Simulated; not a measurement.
## Energy of SnO2 along a shift of atoms along one path

System: SnO2 (12 atoms in the cell).
Method: DFT PBE, scalar-relativistic, plane waves, PAW, no spin polarisation.

The 6 runs differ only in the geometry, by a shift of atoms along one path in a fixed cell. The shift s is measured from run 4: Sn1 moves along the Cartesian direction (1.00, 0.00, 0.00), and Sn2, Sn3 and Sn4 with it in fixed proportion. The structure derives from a Materials Project entry.

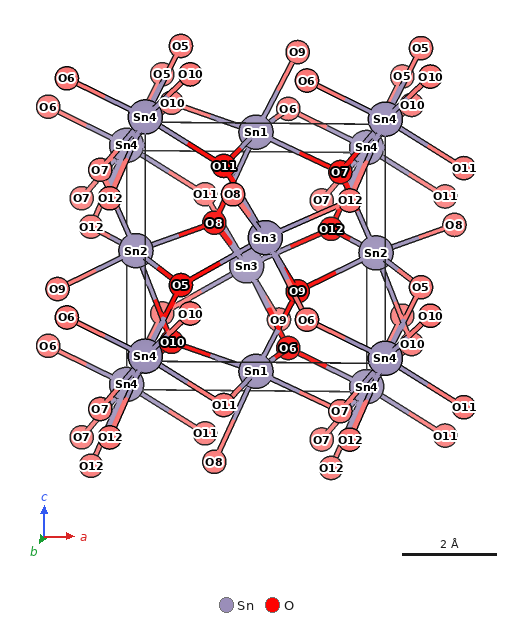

Figure 1. The structure of run 4 (ball-and-stick view of the cell of the calculation, set on other vectors, seen at an oblique angle; neighbours outside the cell are drawn fainter; atoms are numbered from 1 in the order of the input). An atom can appear more than once, as a periodic image.

## Input of run 4
```yaml
crystal:
  lattice:
    - [5.1697993239, 0.0, 0.0]
    - [0.0, 5.1697993239, 0.0]
    - [0.0, 0.0, 5.1697993239]
  atoms:
    - { symbol: Sn, position: [0.0217609994, 0.5, 0.5] }
    - { symbol: Sn, position: [0.5217609994, 0.5, 0.0] }
    - { symbol: Sn, position: [0.5217609994, 0.0, 0.5] }
    - { symbol: Sn, position: [0.0217609994, 0.0, 0.0] }
    - { symbol: O, position: [0.3390931048, 0.1609068952, 0.8390931048] }
    - { symbol: O, position: [0.1609068952, 0.8390931048, 0.3390931048] }
    - { symbol: O, position: [0.8390931048, 0.3390931048, 0.1609068952] }
    - { symbol: O, position: [0.6609068952, 0.6609068952, 0.6609068952] }
    - { symbol: O, position: [0.3390931048, 0.3390931048, 0.3390931048] }
    - { symbol: O, position: [0.1609068952, 0.6609068952, 0.8390931048] }
    - { symbol: O, position: [0.8390931048, 0.1609068952, 0.6609068952] }
    - { symbol: O, position: [0.6609068952, 0.8390931048, 0.1609068952] }
basis:
  ecutwfc: 420
kpoints:
  mp_grid: { grid: [8, 8, 8] }
hamiltonian:
  xc: pbe
scf:
  occupations: { method: gaussian, width: 0.05 }
output:
  forces: true
  stress: true
  eigenvalues: true
```

Command:
```bash
dft run input.yaml --threads 4 --pin off --max-ram 9216MiB --backend cpu --events-out ev --progress --plain --runs-dir out
```

Lattice vectors (Å) and fractional positions of run 4:
```
   5.169799    0.000000    0.000000
   0.000000    5.169799    0.000000
   0.000000    0.000000    5.169799
Sn  0.021761  0.500000  0.500000
Sn  0.521761  0.500000  0.000000
Sn  0.521761  0.000000  0.500000
Sn  0.021761  0.000000  0.000000
O   0.339093  0.160907  0.839093
O   0.160907  0.839093  0.339093
O   0.839093  0.339093  0.160907
O   0.660907  0.660907  0.660907
O   0.339093  0.339093  0.339093
O   0.160907  0.660907  0.839093
O   0.839093  0.160907  0.660907
O   0.660907  0.839093  0.160907
```

Run 2 differs from it as follows:
```diff
-    - { symbol: Sn, position: [0.0217609994, 0.5, 0.5] }
-    - { symbol: Sn, position: [0.5217609994, 0.5, 0.0] }
-    - { symbol: Sn, position: [0.5217609994, 0.0, 0.5] }
-    - { symbol: Sn, position: [0.0217609994, 0.0, 0.0] }
+    - { symbol: Sn, position: [-0.0290146659, 0.5, 0.5] }
+    - { symbol: Sn, position: [0.4709853341, 0.5, 0.0] }
+    - { symbol: Sn, position: [0.4709853341, 0.0, 0.5] }
+    - { symbol: Sn, position: [-0.0290146659, 0.0, 0.0] }
```

## Results, with one run withheld

```csv
run,shift s of Sn1 (Å),"free energy per atom, from the lowest run given (meV)",pressure (GPa),gap on the mesh (eV),force along the path (eV/Å)
1,−0.4125,184.54,9.89,0.59,16.046
2,−0.2625,?,?,?,?
3,−0.0750,0.00,0.15,0.58,−1.742
4,0.0000,21.99,1.36,0.58,−5.329
5,0.0750,67.24,3.81,0.57,−9.218
6,0.1125,99.32,5.50,0.57,−11.337
```

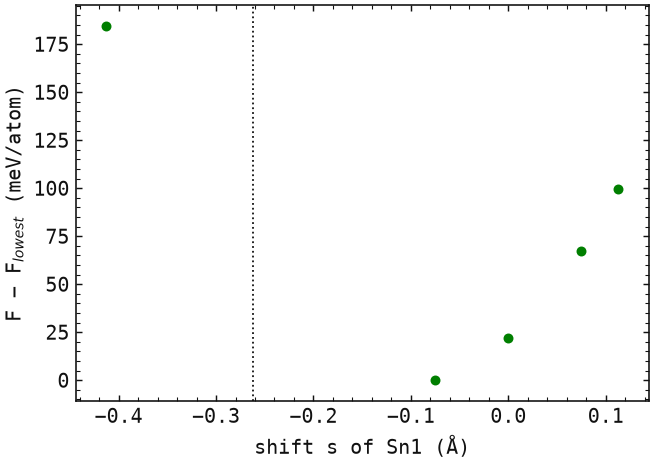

Figure 2. Free energy per atom of the runs given; the dotted line marks run 2.

What should run 2 give?

A cubic polynomial in the coordinate, fitted to the 5 runs given, misses them by at most 0.17 meV per atom. With x = s + 0.0600, it reads F = 2.5306 + 196.56 x + 2081.5 x² + 167.65 x³ (meV per atom). At run 2 it gives 46.69 meV per atom, and the run itself gives 41.58. The slope of the fit gives a force −dF/ds of 7.510 eV/Å along the path (summed over the atoms that move), and the printed forces give 7.223 eV/Å. The fit has its minimum at s = −0.1075 Å. The fit misses that run by 5.11 meV per atom.

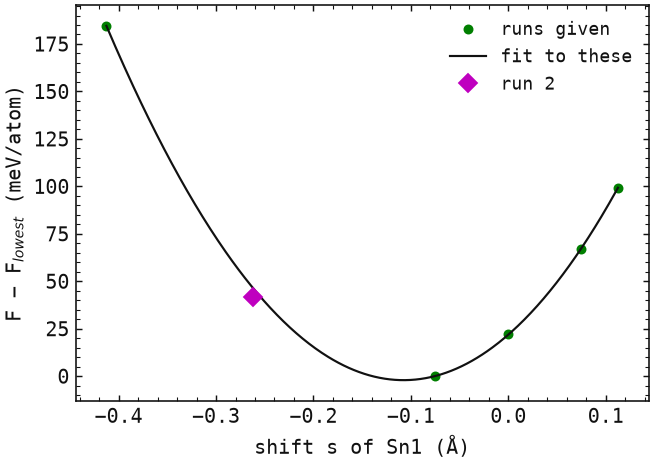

Figure 3. The fit and the withheld run.

## Output, shortened to warnings, some set-up lines, iterations and results (run 2)
```
Basis set: ecut = 420 eV, 2721 PW (Γ), exchange–correlation on 72×72×72 points (8 copies of the dense FFT grid, shifted against one another)
Symmetry: 4 space group operations
k-points: 125 of 512 (time reversal used)
Initial density: superposition of atomic densities (neutral atoms: chi_scale 0, normalization atom), corrected by the library's trained network
[...]
SCF iter   1: F=—  HF=-28634.181975 eV  |F-HF|=—  |Δ(HF+E_count)|=         —  Δρ=1.67e-3  dr2=2.31e-3  ethr=1.77e-3  ⟨swp⟩=6.0  Hψ=32889  notcnv=0  defer=176
SCF iter   2: F=—  HF=-28634.185007 eV  |F-HF|=—  |Δ(HF+E_count)|=   3.03e-3  Δρ=7.59e-4  dr2=4.33e-4  ethr=2.22e-6  ⟨swp⟩=2.4  Hψ=15357  notcnv=0  defer=465
SCF iter   3: F=—  HF=-28634.185681 eV  |F-HF|=—  |Δ(HF+E_count)|=   6.74e-4  Δρ=2.38e-4  dr2=5.61e-5  ethr=4.16e-7  ⟨swp⟩=2.5  Hψ=13818  notcnv=0  defer=61
SCF iter   4: F=—  HF=-28634.185608 eV  |F-HF|=—  |Δ(HF+E_count)|=   7.30e-5  Δρ=4.96e-5  dr2=3.07e-6  ethr=5.40e-8  ⟨swp⟩=2.0  Hψ=10004  notcnv=0  defer=61
SCF iter   5: F=—  HF=-28634.185610 eV  |F-HF|=—  |Δ(HF+E_count)|=   2.24e-6  Δρ=1.35e-5  dr2=1.37e-7  ethr=2.95e-9  ⟨swp⟩=2.0  Hψ=10502  notcnv=0  defer=61
SCF iter   6: F=-28634.185610 eV  HF=-28634.185610 eV  |F-HF|=3.38e-9  |Δ(HF+E_count)|=   2.86e-7  Δρ=1.85e-6  dr2=2.71e-9  ethr=9.62e-11  ⟨swp⟩=9.1  Hψ=31302  notcnv=0
SCF 1 converged in 6 iterations: F = -28634.185610 eV  dr2 = 2.71e-9
SCF converged after 6 iterations
Free energy (F): -28634.185610 eV
Harris-Foulkes:  -28634.185610 eV  (|F-HF|=3.38e-9)
Internal energy: -28634.185610 eV  (E = F + TS)
E sigma→0 (E₀):  -28634.185610 eV
Fermi energy:    10.418368 eV
--- Per-component energies (eV) ---
  E_band       = -154.113220
  E_kinetic    = 2158.227930
  E_local      = -5006.049975  (includes V_loc(G=0)·N_el)
  E_nonlocal   = 267.762778
  E_hartree    = 2663.587856
  E_xc         = -2107.999228
  E_vxc        = -1125.366388  (∫ρ·V_xc dr)
  E_paw        = -17854.892688  (= ΣΔE_a)
  E_vpaw       = -1775.884447  (= ΣTr[D̂ρ^β])
  E_aug_tail   = 0.019453  (compensation charges beyond the density's cutoff)
  E_ewald      = -8754.841736
  E_smearing   = -0.000000  (= −TS)
  E_closure    = 0.000000  (closes the sum)
  Σ components = -28634.185610   (vs F -28634.185610, Δ=0.00e0)
--- Forces (eV/Å), atoms counted from 1 ---
  atom   1  Sn     1.80574657     0.04520437    -0.38993529
  atom   2  Sn     1.80574657     0.04520437     0.38993529
  atom   3  Sn     1.80574657    -0.04520437     0.38993529
  atom   4  Sn     1.80574657    -0.04520437    -0.38993529
  atom   5  O     -0.63216225    -0.46697974     0.32472563
  atom   6  O     -1.17359028    -0.72159962    -0.58754565
  atom   7  O     -0.63216225     0.46697974    -0.32472563
  atom   8  O     -1.17359028     0.72159962     0.58754565
  atom   9  O     -0.63216225     0.46697974     0.32472563
  atom  10  O     -1.17359028     0.72159962    -0.58754565
  atom  11  O     -0.63216225    -0.46697974    -0.32472563
  atom  12  O     -1.17359028    -0.72159962     0.58754565
  max |Σ_I F_I| component: 2.39e-5 eV/Å
--- Stress (GPa, compression-positive) ---
        3.151670       0.000000       0.000000
        0.000000       2.085395       0.000000
        0.000000       0.000000       2.043273
  P = ⅓ Tr σ = 2.4268 GPa (24.268 kbar)
```

Time and hardware: 6 timed runs behind this (PBE single point; inputs of 12 atoms) took 43 s of wall time each, on 4 threads of Intel Xeon at 2.5 GHz (Skylake/Cascade Lake). The hosts were shared with other jobs. The program was a development build.
